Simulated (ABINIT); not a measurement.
**BN: single-point calculation**

- system: BN (4 atoms in the cell)
- method: Kohn-Sham DFT of a periodic cell, PBE, JTH PAW PBE v2.0, no spin polarisation (ABINIT 10.8.3)

The structure derives from a Materials Project entry.

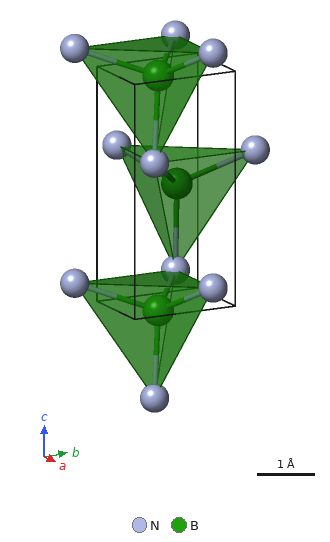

*The structure (polyhedral view of the cell of the calculation, seen slightly off an axis; polyhedra are completed across the faces of the cell).*

Summary

| quantity | value |
| --- | --- |
| outcome | converged |
| space group (tolerance 0.01 Å) | P1 (1) |
| electrons treated | 16 |
| free energy | −706.1377 eV |
| Fermi energy | 10.329 eV |
| gap on the k-point mesh | 4.46 eV |
| pressure | 1.24 GPa |
| largest force (length of the vector) | 1.825 eV/Å |
| hardware | 1 thread of Intel Xeon @ 2.50GHz (Skylake/Cascade Lake), 189 GiB of memory available, shared host |
| wall time | 6.5 min |
| peak memory | 0.24 GiB |

Input file
```
# Pseudopotentials
pp_dirpath "./"
pseudos "N.GGA_PBE-JTH.xml, B.GGA_PBE-JTH.xml"

# Structure
acell 3*1.0
rprim
     4.8262463860     0.0000000000     0.0000000000
    -2.4131231931     4.1796519752     0.0000000000
     0.0000000000     0.0000000000     7.9875983185
ntypat 2
znucl 7 5
natom 4
typat 1 1 2 2
xred
     0.3334880000     0.6536870000     0.1223270000
     0.6682570000     0.3213090000     0.6214650000
     0.3232690000     0.6717890000     0.4884910000
     0.6967360000     0.3469010000     0.9952160000
chkprim 0
chksymtnons 0
tolsym 1.0e-6

# Plane-wave basis
ecut 26.0
pawecutdg 48.0

# k points
kptopt 1
ngkpt 12 12 6
nshiftk 1
shiftk 0.0 0.0 0.0

# Exchange and correlation
ixc 11

# Bands and occupations
nband 12
occopt 3
tsmear 0.05 eV

# SCF cycle
nstep 100
tolvrs 1.0e-9

# Output
iomode 3
prtwf 0
prteig 0
prtebands 0
enunit 1
prtden 1
prtvha 1
prtvclmb 1
prtpot 1
```

Command:
```bash
abinit run.abi > log 2>&1
```

Output
```
.Version 10.8.3 of ABINIT
 Symmetries : space group P1 (#  1); Bravais aP (primitive triclinic)
================================================================================
 Values of the parameters that define the memory need of the present run
     intxc =       0    ionmov =       0      iscf =      17    lmnmax =       8
     lnmax =       4     mgfft =      40  mpssoang =       2    mqgrid =    3001
     natom =       4  nloc_mem =       2    nspden =       1   nspinor =       1
    nsppol =       1      nsym =       1    n1xccc =       1    ntypat =       2
    occopt =       3   xclevel =       2
       mpw =        1041          nfft =       23040          nkpt =         436
 PAW method is used; the additional fine FFT grid is defined by:
   mgfftf=        50    nfftf =     51200
================================================================================
================================================================================

--------------------------------------------------------------------------------
------------- Echo of variables that govern the present computation ------------
--------------------------------------------------------------------------------
 -outvars: echo values of preprocessed input variables --------
            acell      1.0000000000E+00  1.0000000000E+00  1.0000000000E+00 Bohr
              amu      1.40067400E+01  1.08110000E+01
          chkprim           0
      chksymtnons           0
             ecut      2.60000000E+01 Hartree
           enunit           1
                       outvar_i_n : Printing only first  50 k-points.
              ixc          11
                       outvar_i_n : Printing only first  50 k-points.
         kptrlatt       12    0    0      0   12    0      0    0    6
          kptrlen      4.79255899E+01
            natom           4
            nband          12
            ngfft          24      24      40
          ngfftdg          32      32      50
             nkpt         436
            nstep         100
             nsym           1
           ntypat           2
                       prtocc : prtvol=0, do not print more k-points.
           occopt           3
        pawecutdg      4.80000000E+01 Hartree
         pawxcdev           0
        prtebands           0
           prteig           0
           prtpot           1
         prtvclmb           1
           prtvha           1
            prtwf           0
            rprim      4.8262463860E+00  0.0000000000E+00  0.0000000000E+00
                      -2.4131231931E+00  4.1796519752E+00  0.0000000000E+00
                       0.0000000000E+00  0.0000000000E+00  7.9875983185E+00
          spgroup           1
           tolsym      1.00000000E-06
           tolvrs      1.00000000E-09
           tsmear      1.83746611E-03 Hartree
            typat      1  1  2  2
           useylm           1
                       outvars : Printing only first  50 k-points.
           xangst      1.6969651637E-02  1.4458095929E+00  5.1705849123E-01
                       1.2963861258E+00  7.1066371898E-01  2.6268424408E+00
                      -3.2244764455E-02  1.4858471724E+00  2.0647806244E+00
                       1.3364395605E+00  7.6726750505E-01  4.2066337228E+00
            xcart      3.2067994046E-02  2.7321841607E+00  9.7709893951E-01
                       2.4498147311E+00  1.3429597965E+00  4.9640127890E+00
                      -6.0933773814E-02  2.8078442208E+00  3.9018698902E+00
                       2.5255047532E+00  1.4499254498E+00  7.9493856481E+00
             xred      3.3348800000E-01  6.5368700000E-01  1.2232700000E-01
                       6.6825700000E-01  3.2130900000E-01  6.2146500000E-01
                       3.2326900000E-01  6.7178900000E-01  4.8849100000E-01
                       6.9673600000E-01  3.4690100000E-01  9.9521600000E-01
            znucl        7.00000    5.00000

================================================================================

 chkinp: Checking input parameters for consistency.

================================================================================
== DATASET  1 ==================================================================

--- !DatasetInfo
iteration_state: {dtset: 1, }
dimensions: {natom: 4, nkpt: 436, mband: 12, nsppol: 1, nspinor: 1, nspden: 1, mpw: 1041, }
cutoff_energies: {ecut:  26.0, pawecutdg:  48.0, }
electrons: {nelect:   1.60000000E+01, charge:   0.00000000E+00, occopt:   3.00000000E+00, tsmear:   1.83746611E-03, }
meta: {optdriver: 0, ionmov: 0, optcell: 0, iscf: 17, paral_kgb: 0, }
...

 Exchange-correlation functional for the present dataset will be:
  GGA: Perdew-Burke-Ernzerhof functional - ixc=11
  J.P.Perdew, K.Burke, M.Ernzerhof, PRL 77, 3865 (1996)

 Real(R)+Recip(G) space primitive vectors, cartesian coordinates (Bohr,Bohr^-1):
 R(1)=  4.8262464  0.0000000  0.0000000  G(1)=  0.2072004  0.1196272  0.0000000
 R(2)= -2.4131232  4.1796520  0.0000000  G(2)=  0.0000000  0.2392544  0.0000000
 R(3)=  0.0000000  0.0000000  7.9875983  G(3)=  0.0000000  0.0000000  0.1251941
 Unit cell volume ucvol=  1.6112607E+02 bohr^3
 Angles (23,13,12)=  9.00000000E+01  9.00000000E+01  1.20000000E+02 degrees

 Coarse grid specifications (used for wave-functions):

 getcut: wavevector=  0.0000  0.0000  0.0000  ngfft=  24  24  40
         ecut(hartree)=     26.000   => boxcut(ratio)=   2.16646

 Fine grid specifications (used for densities):

 getcut: wavevector=  0.0000  0.0000  0.0000  ngfft=  32  32  50
         ecut(hartree)=     48.000   => boxcut(ratio)=   2.00710

--- Pseudopotential description ------------------------------------------------
- pspini: atom type   1  psp file is ./N.GGA_PBE-JTH.xml
 Pseudopotential format is: paw10
 basis_size (lnmax)=  4 (lmn_size=  8), orbitals=   0   0   1   1
 Spheres core radius: rc_sph= 1.20497474
 Shapefunction is SIN type: shapef(r)=[sin(pi*r/rshp)/(pi*r/rshp)]**2
 Radius for shape functions =  1.00243812
 Compensation charge density is not taken into account in XC energy/potential

- pspini: atom type   2  psp file is ./B.GGA_PBE-JTH.xml
 Pseudopotential format is: paw10
 basis_size (lnmax)=  4 (lmn_size=  8), orbitals=   0   0   1   1
 Spheres core radius: rc_sph= 1.70616958
 Shapefunction is SIN type: shapef(r)=[sin(pi*r/rshp)/(pi*r/rshp)]**2
 Radius for shape functions =  1.40269776
 Compensation charge density is not taken into account in XC energy/potential

   2.33230444E+02                                ecore*ucvol(ha*bohr**3)
--------------------------------------------------------------------------------

================================================================================

--- !BeginCycle
iteration_state: {dtset: 1, }
solver: {iscf: 17, nstep: 100, nline: 4, wfoptalg: 10, }
tolerances: {tolvrs: 1.00E-09, }
...

     iter   Etot(hartree)      deltaE(h)  residm     nres2
 ETOT  1  -25.976815365322    -2.598E+01 2.958E-01 3.107E+01
 ETOT  2  -25.955624630214     2.119E-02 2.184E-02 5.226E+00
 ETOT  3  -25.950231453593     5.393E-03 8.379E-03 5.112E-01
 ETOT  4  -25.950027224352     2.042E-04 3.532E-03 7.864E-03
 ETOT  5  -25.950079449691    -5.223E-05 2.638E-03 1.472E-03
 ETOT  6  -25.950082407830    -2.958E-06 3.295E-03 2.556E-05
 ETOT  7  -25.950082594500    -1.867E-07 6.200E-04 5.230E-06
 ETOT  8  -25.950082603806    -9.305E-09 7.639E-04 9.564E-07
 ETOT  9  -25.950082605767    -1.961E-09 8.004E-04 1.919E-07
 ETOT 10  -25.950082605833    -6.677E-11 7.251E-04 7.618E-09
 ETOT 11  -25.950082605840    -6.569E-12 7.253E-04 3.026E-09
 ETOT 12  -25.950082605838     2.036E-12 5.965E-04 2.945E-11

 At SCF step   12       nres2   =  2.95E-11 < tolvrs=  1.00E-09 =>converged.

 Cartesian components of stress tensor (hartree/bohr^3)
  sigma(1 1)= -7.19028258E-05  sigma(3 2)= -4.14655487E-05
  sigma(2 2)= -4.29861791E-05  sigma(3 1)= -2.58662467E-05
  sigma(3 3)= -1.13648713E-05  sigma(2 1)= -3.76587371E-05

--- !ResultsGS
iteration_state: {dtset: 1, }
comment   : Summary of ground state results
lattice_vectors:
- [  4.8262464,   0.0000000,   0.0000000, ]
- [ -2.4131232,   4.1796520,   0.0000000, ]
- [  0.0000000,   0.0000000,   7.9875983, ]
lattice_lengths: [   4.82625,    4.82625,    7.98760, ]
lattice_angles: [ 90.000,  90.000, 120.000, ] # degrees, (23, 13, 12)
lattice_volume:   1.6112607E+02
convergence: {deltae:  2.036E-12, res2:  2.945E-11, residm:  5.965E-04, diffor: null, }
etotal    :  -2.59500826E+01
entropy   :   0.00000000E+00
fermie    :   3.79594904E-01
cartesian_stress_tensor: # hartree/bohr^3
- [ -7.19028258E-05,  -3.76587371E-05,  -2.58662467E-05, ]
- [ -3.76587371E-05,  -4.29861791E-05,  -4.14655487E-05, ]
- [ -2.58662467E-05,  -4.14655487E-05,  -1.13648713E-05, ]
pressure_GPa:   1.2382E+00
xred      :
- [  3.3349E-01,   6.5369E-01,   1.2233E-01,  N]
- [  6.6826E-01,   3.2131E-01,   6.2147E-01,  N]
- [  3.2327E-01,   6.7179E-01,   4.8849E-01,  B]
- [  6.9674E-01,   3.4690E-01,   9.9522E-01,  B]
cartesian_forces: # hartree/bohr
- [  1.43430953E-02,   2.42446397E-02,  -6.94935192E-03, ]
- [ -1.16878890E-02,   1.80502143E-02,  -6.76917193E-03, ]
- [  2.04059327E-02,  -1.61218408E-02,   2.02803235E-02, ]
- [ -2.30611391E-02,  -2.61730132E-02,  -6.56179967E-03, ]
force_length_stats: {min:   2.25441494E-02, max:   3.54950697E-02, mean:   3.00080634E-02, }
...

 Integrated electronic density in atomic spheres:
 ------------------------------------------------
 Atom  Sphere_radius  Integrated_density
    1        1.20497          2.69636527
    2        1.20497          2.68728574
    3        1.70617          2.07048919
    4        1.70617          2.05881919

================================================================================

 ----iterations are completed or convergence reached----

 Mean square residual over all n,k,spin=   69.506E-08; max=  59.649E-05
 reduced coordinates (array xred) for    4 atoms
       0.333488000000      0.653687000000      0.122327000000
       0.668257000000      0.321309000000      0.621465000000
       0.323269000000      0.671789000000      0.488491000000
       0.696736000000      0.346901000000      0.995216000000
 rms dE/dt=  8.9786E-02; max dE/dt=  1.1660E-01; dE/dt below (all hartree)
    1      -0.069192222818     -0.066750228359      0.055578063876
    2       0.056439721109     -0.103675657888      0.054138858475
    3      -0.098452969903      0.116597985161     -0.161921645876
    4       0.111329828726      0.053716988168      0.052482452184

 cartesian coordinates (angstrom) at end:
    1      0.01696965163722     1.44580959285837     0.51705849123389
    2      1.29638612576232     0.71066371898436     2.62684244079126
    3     -0.03224476445461     1.48584717238791     2.06478062440292
    4      1.33643956050685     0.76726750504777     4.20663372282351

 cartesian forces (hartree/bohr) at end:
    1      0.01434309534999     0.02424463969256    -0.00694935192007
    2     -0.01168788895533     0.01805021427383    -0.00676917192803
    3      0.02040593274864    -0.01612184081299     0.02028032351924
    4     -0.02306113914329    -0.02617301315340    -0.00656179967115
 frms,max,avg= 1.7553647E-02 2.6173013E-02  -6.442E-06  2.915E-06 -8.692E-06 h/b

 cartesian forces (eV/Angstrom) at end:
    1      0.73755161740650     1.24670949905527    -0.35735004359281
    2     -0.60101541492439     0.92817933698031    -0.34808481587814
    3      1.04931525142937    -0.82901838669014     1.04285616515554
    4     -1.18585145391148    -1.34587044934545    -0.33742130568459
 frms,max,avg= 9.0264484E-01 1.3458704E+00  -3.312E-04  1.499E-04 -4.470E-04 e/A
 length scales=  1.000000000000  1.000000000000  1.000000000000 bohr
              =  0.529177210544  0.529177210544  0.529177210544 angstroms
 Fermi (or HOMO) energy (eV) =  10.32930   Average Vxc (eV)= -12.75222
 Eigenvalues (   eV  ) for nkpt= 436  k points:
 kpt#   1, nband= 12, wtk=  0.00116, kpt=  0.0000  0.0000  0.0000 (reduced coord)
 -11.61396   -7.51427   -2.19258    6.20145    6.92637    8.14630    8.58398    9.17997
  16.53581   17.07783   17.40403   18.27248
 prteigrs : prtvol=0 or 1, do not print more k-points.

--- !EnergyTerms
iteration_state     : {dtset: 1, }
comment             : Components of total free energy in Hartree
kinetic             :  1.58631447850122E+01
hartree             :  3.67775648677959E+00
xc                  : -7.81722225426288E+00
Ewald energy        : -2.62034638801272E+01
psp_core            :  1.44750279601477E+00
local_psp           : -1.56909034119623E+01
PAW spherical_terms :  2.77310298622512E+00
internal            : -2.59500824923207E+01
'-kT*entropy'       : -1.08376136739160E-14
total_energy        : -2.59500824923207E+01
total_energy_eV     : -7.06137717813608E+02
...

--- !EnergyTermsDC
iteration_state     : {dtset: 1, }
comment             : '"Double-counting" decomposition of free energy'
band_energy         :  4.15759683498805E-01
Ewald energy        : -2.62034638801272E+01
psp_core            :  1.44750279601477E+00
xc_dc               : -2.08357159571807E+00
PAW spherical_terms :  4.73690390493729E-01
internal            : -2.59500826058380E+01
'-kT*entropy'       : -1.08376136739160E-14
total_energy_dc     : -2.59500826058380E+01
total_energy_dc_eV  : -7.06137720902571E+02
...

--- !EnergyTermsWithPAWCore
iteration_state     : {dtset: 1, }
comment             : 'Components of total free energy, including PAW core contributions'
Total energy        : -1.59387590331622E+02
Total energy DC     : -1.59387590445139E+02
Total energy (eV)   : -4.33715728332994E+03
Total energy DC (eV): -4.33715728641891E+03
...

 Cartesian components of stress tensor (hartree/bohr^3)
  sigma(1 1)= -7.19028258E-05  sigma(3 2)= -4.14655487E-05
  sigma(2 2)= -4.29861791E-05  sigma(3 1)= -2.58662467E-05
  sigma(3 3)= -1.13648713E-05  sigma(2 1)= -3.76587371E-05

-Cartesian components of stress tensor (GPa)         [Pressure=  1.2382E+00 GPa]
- sigma(1 1)= -2.11545417E+00  sigma(3 2)= -1.21995856E+00
- sigma(2 2)= -1.26469705E+00  sigma(3 1)= -7.61011251E-01
- sigma(3 3)= -3.34366059E-01  sigma(2 1)= -1.10795830E+00

== END DATASET(S) ==============================================================
================================================================================

 -outvars: echo values of variables after computation  --------
            acell      1.0000000000E+00  1.0000000000E+00  1.0000000000E+00 Bohr
           etotal     -2.5950082606E+01
            fcart      1.4343095350E-02  2.4244639693E-02 -6.9493519201E-03
                      -1.1687888955E-02  1.8050214274E-02 -6.7691719280E-03
                       2.0405932749E-02 -1.6121840813E-02  2.0280323519E-02
                      -2.3061139143E-02 -2.6173013153E-02 -6.5617996711E-03
            rprim      4.8262463860E+00  0.0000000000E+00  0.0000000000E+00
                      -2.4131231931E+00  4.1796519752E+00  0.0000000000E+00
                       0.0000000000E+00  0.0000000000E+00  7.9875983185E+00
           strten     -7.1902825806E-05 -4.2986179059E-05 -1.1364871331E-05
                      -4.1465548654E-05 -2.5866246690E-05 -3.7658737120E-05
           xangst      1.6969651637E-02  1.4458095929E+00  5.1705849123E-01
                       1.2963861258E+00  7.1066371898E-01  2.6268424408E+00
                      -3.2244764455E-02  1.4858471724E+00  2.0647806244E+00
                       1.3364395605E+00  7.6726750505E-01  4.2066337228E+00
             xred      3.3348800000E-01  6.5368700000E-01  1.2232700000E-01
                       6.6825700000E-01  3.2130900000E-01  6.2146500000E-01
                       3.2326900000E-01  6.7178900000E-01  4.8849100000E-01
                       6.9673600000E-01  3.4690100000E-01  9.9521600000E-01
 Calculation completed.
```

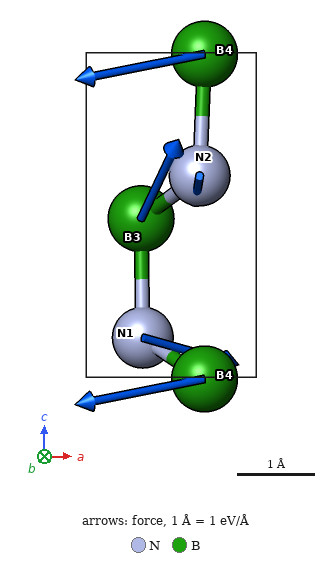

*Forces on the atoms as blue arrows (ball-and-stick view of the cell of the calculation, along the b axis; atoms are numbered from 1 in the order of the input).*

The largest act on B4 (1.83 eV/Å); B3 (1.70 eV/Å); N1 (1.49 eV/Å); N2 (1.16 eV/Å). The geometry is not a stationary point of this energy.
